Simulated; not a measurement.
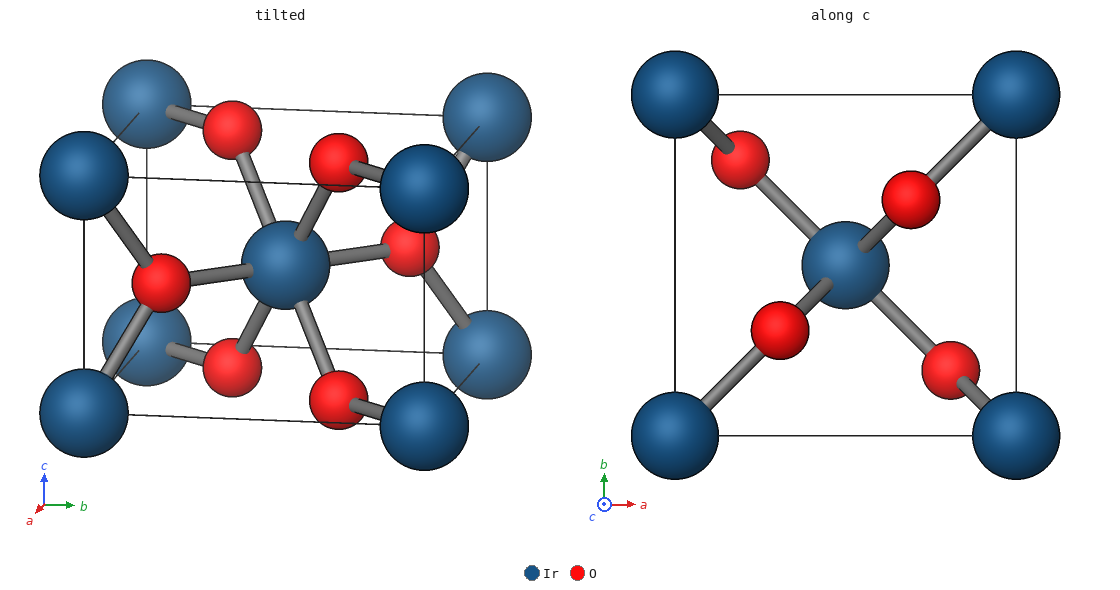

Drawn in the ball-and-stick manner and seen slightly off an axis and along the c axis. Lines trace the edges of the conventional unit cell.

IrO2, rutile, space group P4_2/mnm (No. 136), a = 4.530 Å, b = 4.530 Å, c = 3.179 Å, α = 90.00°, β = 90.00°, γ = 90.00°. The model was built from a structure as deposited in the Crystallography Open Database. Earlier steps of the study, as a rule a relaxation of our own, may have changed the cell and positions, so they can lie some per cent off the listed ones. The program was used for an electronic-structure calculation on it.

This one geometry was computed with an electronic-structure code (DFT, plane waves, PAW) at four levels of theory: PBE with spin-orbit coupling, r2SCAN, PBEsol and LDA.

### Which level gives the highest pressure at this volume, and what does that say about its equilibrium volume?

Highest: PBE with spin-orbit coupling (1.5 GPa), which points to the largest equilibrium volume. Lowest, with the smallest volume: LDA (-16.0 GPa). Levels within 0.5 GPa of each other can't be told apart.

### How does the band gap change with the level of theory?

All levels give a metal.

### Collect the results in a table.

| level | cutoff (eV) | k-mesh of the run's cell | gap (eV) | pressure (GPa) | absolute moment (μB/atom) |
| --- | --- | --- | --- | --- | --- |
| PBE with spin-orbit coupling | 420 | 6×6×10 | metal | 1.5 | 0.00 |
| r2SCAN | 500 | 6×6×10 | metal | -6.8 | 0.00 |
| PBEsol | 420 | 6×6×10 | metal | -9.3 | 0.00 |
| LDA | 420 | 6×6×10 | metal | -16.0 | 0.00 |

Gaps are taken on the k-mesh, the band path or extra points of each run.

Wall time of the runs with 6 atoms in the input: PBEsol single point, 3.7 s; LDA single point, 4.2 s; r2SCAN single point, 31 s; PBE single point with spin-orbit coupling, 36 s. They ran on 4 threads of Arm Neoverse V2. Launch command: `dft run input.yaml --threads 4 --pin off --max-ram 7168MiB --backend cpu --events-out ev --progress --plain --runs-dir out`. Each time covers all that its run computed. The hosts were shared, and the program was a development build.
